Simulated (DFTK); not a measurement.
# Ti (I4/mmm) in DFTK: a series of runs

Runs on Ti. Level: PBE. Tasks: single point.

Program: DFTK 0.8.2. These are calculated values, not measurements. Logs are shortened: lines on timing, memory, paths and dates and some standing lists are left out, and cuts for length are marked.

## Step 1: The cell of the first run

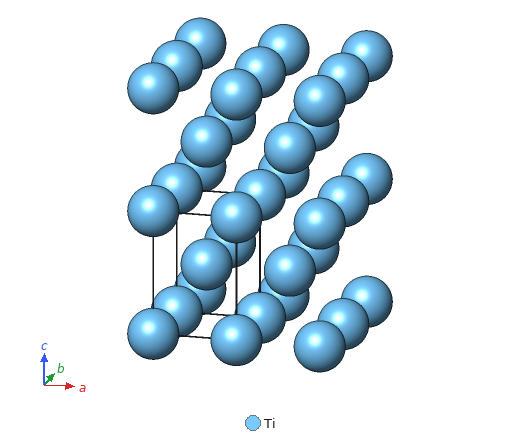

The structure, seen slightly off an axis (titanium blue).

This isn't the form of Ti at room conditions, which is hcp.

## Step 2: Single point, PBE, 15.42 Å³/atom (strain = -0.04)

The input, run.jl:

```julia
using DFTK
using PseudoPotentialData
using Unitful, UnitfulAtomic
using LinearAlgebra, Printf
include("save.jl")
disable_threading()

# lattice vectors are the columns
lattice = austrip(1u"Å") * [           0.0         1.9488         1.9488;
                   1.9488            0.0         1.9488;
                     2.03           2.03            0.0]
symbols   = [:Ti]
positions = [[0.0, 0.0, 0.0]]
pseudopotentials = PseudoFamily("dojo.nc.sr.pbe.v0_4_1.standard.upf")
elements = Dict(s => ElementPsp(s, pseudopotentials) for s in unique(symbols))
atoms    = [elements[s] for s in symbols]

build_model(lattice, positions; symmetries=true) =
    model_DFT(lattice, atoms, positions;
              functionals=PBE(),
              temperature=austrip(0.05u"eV"),
              smearing=Smearing.FermiDirac(),
              symmetries)
Ecut  = 42.0  # hartree
kgrid = [8, 8, 8]
tol   = 1e-6
to_GPa = ustrip(uconvert(u"GPa", 1u"hartree/bohr^3"))

model = build_model(lattice, positions)
basis = PlaneWaveBasis(model; Ecut, kgrid)
display(basis)
scfres = self_consistent_field(basis;
                               tol,
                               nbandsalg=AdaptiveBands(model; n_bands_converge=11))
display(scfres.energies)
@printf "Fermi level: %.6f eV\n" ustrip(auconvert(u"eV", something(scfres.εF, NaN)))
forces = compute_forces_cart(scfres)
println("Forces (eV/Å)")
for (s, f) in zip(symbols, forces)
    @printf "%-3s %12.6f %12.6f %12.6f\n" s ustrip.(auconvert.(u"eV/Å", f))...
end
stress = compute_stresses_cart(scfres)
println("Stress (GPa)")
display(round.(stress * to_GPa; digits=4))
println("Levels at the first k-point (eV): ", round.(ustrip.(auconvert.(u"eV", scfres.eigenvalues[1][1:scfres.n_bands_converge])); digits=4))
save_scf!(scfres; forces, stress)
```

Potentials or basis: dojo.nc.sr.pbe.v0_4_1.standard.upf (PBE).

Run with:

```sh
$ julia --threads=1 run.jl  # save.jl only writes the numbers to a file and isn't shown; printed stress counts tension as positive; times include loading and compiling
```

The program printed:

```text
PlaneWaveBasis discretization:

    Ecut                 : 42.0 Ha
    fft_size             : (36, 36, 36), 46656 total points
    kgrid                : MonkhorstPack([8, 8, 8])
    num.   red. kpoints  : 512
    num. irred. kpoints  : 59

    Discretized Model(gga_x_pbe+gga_c_pbe, 3D):
        lattice (in Bohr)    : [0         , 3.6827    , 3.6827    ]
                               [3.6827    , 0         , 3.6827    ]
                               [3.83614   , 3.83614   , 0         ]
        unit cell volume     : 104.05 Bohr³

        atoms                : Ti
        pseudopot. family    : PseudoFamily("dojo.nc.sr.pbe.v0_4_1.standard.upf")

        num. electrons       : 12
        spin polarization    : none
        temperature          : 0.0018375 Ha
        smearing             : DFTK.Smearing.FermiDirac()

        terms                : Kinetic()
                               AtomicLocal()
                               AtomicNonlocal()
                               Ewald(nothing)
                               PspCorrection()
                               Hartree()
                               Xc(gga_x_pbe, gga_c_pbe)
                               Entropy()
n     Energy            log10(ΔE)   log10(Δρ)   Diag   Δtime
---   ---------------   ---------   ---------   ----   ------
  1   -59.33171567684                   -0.87    5.1    8.27s
  2   -59.34259255285       -1.96       -1.07    1.2    3.39s
  3   -59.34951963915       -2.16       -1.62    2.9    5.29s
  4   -59.34994520541       -3.37       -2.26    1.7    4.18s
  5   -59.34996614590       -4.68       -2.85    2.4    4.82s
  6   -59.34996670050       -6.26       -3.39    2.0    4.52s
  7   -59.34996676215       -7.21       -3.81    2.2    4.76s
  8   -59.34996678295       -7.68       -4.84    2.0    3.58s
  9   -59.34996678327       -9.48       -5.00    3.1    5.36s
 10   -59.34996678330      -10.55       -5.70    1.0    3.70s
 11   -59.34996678330      -12.50       -6.43    2.9    5.08s
Energy breakdown (in Ha):
    Kinetic             23.6712827
    AtomicLocal         -43.6200695
    AtomicNonlocal      0.5622707
    Ewald               -44.2118825
    PspCorrection       1.6931399
    Hartree             11.3325558
    Xc                  -8.7767281
    Entropy             -0.0005358

    total               -59.349966783303
Fermi level: 11.438069 eV
Forces (eV/Å)
Ti      0.000000     0.000000     0.000000
Stress (GPa)
3×3 StaticArraysCore.SMatrix{3, 3, Float64, 9} with indices SOneTo(3)×SOneTo(3):
 -16.3645    0.0       0.0
   0.0     -16.3645    0.0
  -0.0      -0.0     -14.3173
Levels at the first k-point (eV): [-45.0388, -20.7624, -20.7489, -20.7489, 5.1327, 12.1468, 12.5219, 12.5219, 14.0738, 14.5271, 27.4281]
```

Run time: 1.8 min. Hardware: 1 thread of Intel Xeon Platinum 8259CL at 2.50GHz (Skylake/Cascade Lake), shared host; peak memory 1.5 GiB.

Results:

| Property | Result |
| --- | --- |
| Free energy | -1614.9949 eV |
| Pressure | 15.7 GPa |
| Band gap on the k mesh | none (metal or under the smearing width) |

## Step 3: Single point, PBE, 16.07 Å³/atom (strain = -0.02)

run.jl, as its differences from that of step 2:

```diff
@@ -8,4 +8,4 @@
 # lattice vectors are the columns
-lattice = austrip(1u"Å") * [           0.0         1.9488         1.9488;
-                   1.9488            0.0         1.9488;
+lattice = austrip(1u"Å") * [           0.0         1.9894         1.9894;
+                   1.9894            0.0         1.9894;
                      2.03           2.03            0.0]
```

Potentials or basis: dojo.nc.sr.pbe.v0_4_1.standard.upf (PBE).

Run with:

```sh
$ julia --threads=1 run.jl  # save.jl only writes the numbers to a file and isn't shown; printed stress counts tension as positive; times include loading and compiling
```

Run time: 2 min. Hardware: 1 thread of Intel Xeon Platinum 8259CL at 2.50GHz (Skylake/Cascade Lake), shared host; peak memory 1.5 GiB.

The run converged. Its results:

```yaml
Free_energy: -1615.0482 eV
Pressure: 9.7 GPa
Band_gap_on_the_k_mesh: none (metal or under the smearing width)
```
